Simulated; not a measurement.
```
CELL_PARAMETERS angstrom
4.27342 0.00000 0.00000
-2.13671 3.70089 0.00000
0.00000 0.00000 39.01943
ATOMIC_POSITIONS crystal
Bi 0.00000 0.00000 0.19221
Bi 0.66667 0.33333 0.23718
Se 0.33333 0.66667 0.29778
Bi 0.00000 0.00000 0.33684
Se 0.66667 0.33333 0.38374
Bi 0.33333 0.66667 0.43064
Se 0.00000 0.00000 0.46970
Bi 0.66667 0.33333 0.53030
Bi 0.33333 0.66667 0.57527
Se 0.00000 0.00000 0.63588
Bi 0.66667 0.33333 0.67493
Se 0.33333 0.66667 0.72183
Bi 0.00000 0.00000 0.76873
Se 0.66667 0.33333 0.80779
```

Not relaxed (largest force component 0.3 eV/Å).

Level of theory: DFT PBE+D3(BJ), scalar-relativistic, plane waves, PAW.

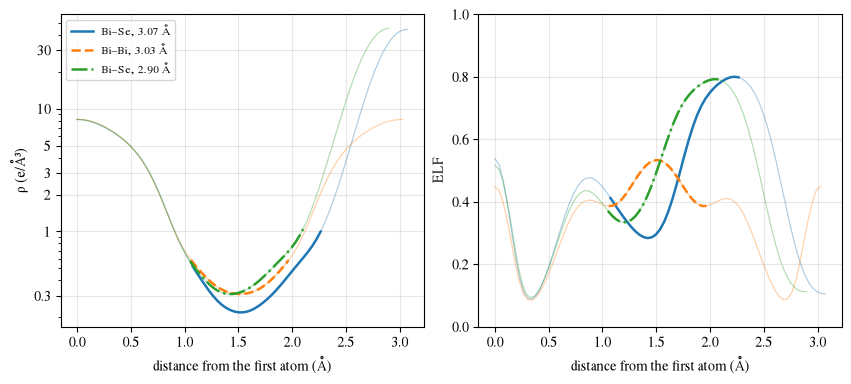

Bi4Se3 (slab). Valence charge density (pseudo) and ELF along straight lines between neighbouring atoms. Thin, pale parts lie inside the atomic spheres.

The density is the valence pseudo-density of a PAW calculation; it isn't the true density close to the nuclei.

Question: Compare the contacts.

Answer: Bi–Se (3.07 Å): the density is about 0.22 e/Å³ at the midpoint; the ELF is about 0.30 at the midpoint.
Bi–Bi (3.03 Å): ρ is about 0.31 e/Å³ halfway; the ELF reaches about 0.55 near the midpoint.
Bi–Se (2.90 Å): ρ is about 0.31 e/Å³ halfway; the ELF is about 0.45 at the midpoint and 0.35 at its lowest between the atoms.

The PBE+D3(BJ) single point behind this (14 atoms in its input) took 19 s on 8 threads of AMD EPYC 7B13 (Zen 3), with a peak memory of 3.3 GiB. Command: `dft run input.yaml --threads 8 --pin off --max-ram 15360MiB --backend cpu --events-out ev --progress --plain --runs-dir out`. The host was shared with other jobs. The program was a development build.
